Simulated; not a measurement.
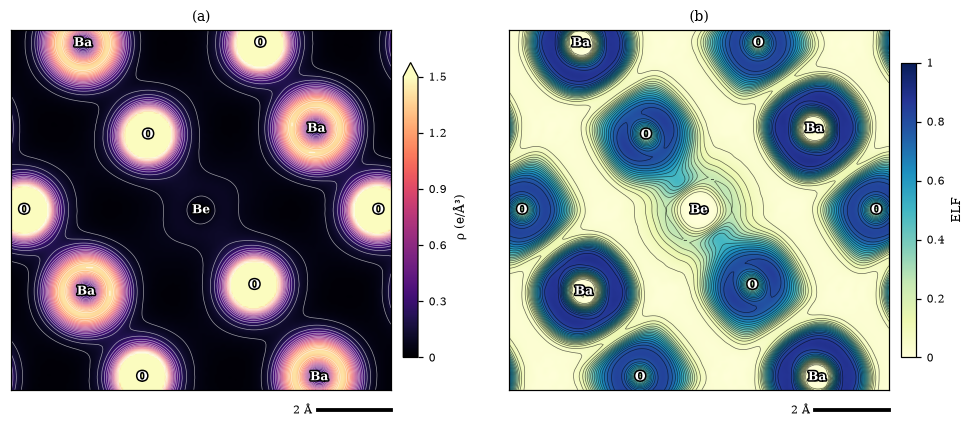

Figure. Ba15BeO16 (cell with a defect). (a) valence electron density; (b) ELF on the (011̄) plane of the calculation cell.

The calculation used an electronic-structure code, DFT PBE, scalar-relativistic, plane waves, PAW.

Core electrons are frozen (PAW), and the valence fields are smoothed inside the atomic spheres.

What do the fields say about this system?

Answer. The plane passes through Be, Ba and O nuclei. Be–O (2.51 Å): ρ is about 0.17 e/Å³ halfway; the ELF is about 0.55 at the midpoint. Ba–O (2.79 Å): ρ is about 0.22 e/Å³ halfway; the ELF is about 0.15 at the midpoint; an ionic contact with no shared pair. Ba–O (3.06 Å): ρ at the midpoint is about 0.13 e/Å³; the ELF is about 0.10 at the midpoint; an ionic contact with no shared pair. Between the atoms the lowest density in this plane is 0.02 e/Å³. The features right at Ba lie inside the PAW spheres, where the map follows smoothed inner orbitals and isn't to be read closely.

Time and hardware: the PBE relaxation behind this (32 atoms in its input) needed 39 s on 4 threads of Arm Neoverse V1, with a peak memory of 1.5 GiB. The host was shared with other jobs. The program was a development build.
